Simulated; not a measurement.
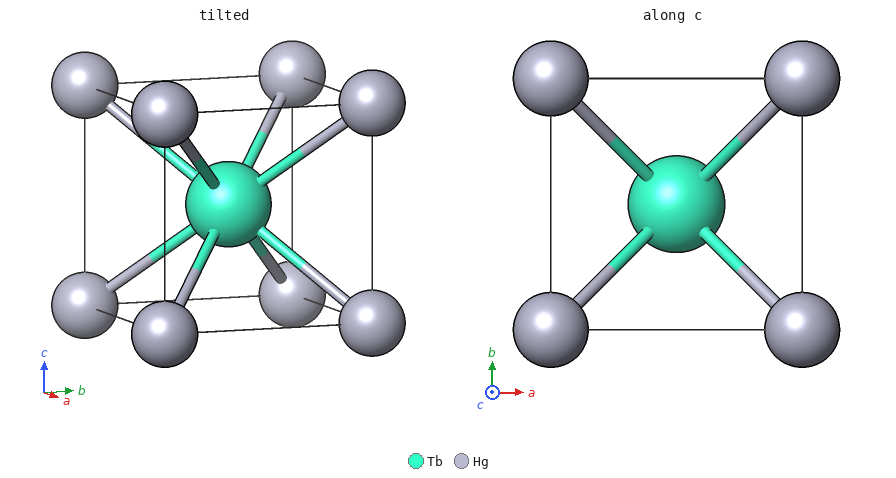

Shown here is a ball-and-stick view of the crystal, taken slightly off an axis and along the c axis. The box is the conventional unit cell; atoms on or close to its faces, edges and corners are drawn wherever they repeat.

Edges and angles: a = 3.711 Å, b = 3.711 Å, c = 3.711 Å, α = 90.00°, β = 90.00°, γ = 90.00°.

> What ratio of elements does the structure have?

TbHg. The cell holds 1 Tb, 1 Hg, counting shared atoms by their share.

> State the space group and its number.

Pm-3m (No. 221), with Tb on 1b and Hg on 1a.

> Which textbook structure type do you recognise?

Caesium chloride (CsCl, B2) type.

> What surrounds each Tb atom?

Each Tb has eight Hg in a cubic arrangement at about 3.2 Å.

> What extended units do the bonds make?

The bonds build a three-dimensional framework.

The model was built from a structure listed in the Materials Project. Earlier steps of the study may have refined or changed the cell and positions. A calculation with the program used it as input.

Run time: the run behind this (2 atoms in its input) took 4.6 s of wall time on one thread (processor not recorded). Command: `dft run input.yaml --threads 1 --pin off --max-ram 3072MiB --backend cpu --events-out ev --progress --plain --runs-dir out`. The program was a development build.
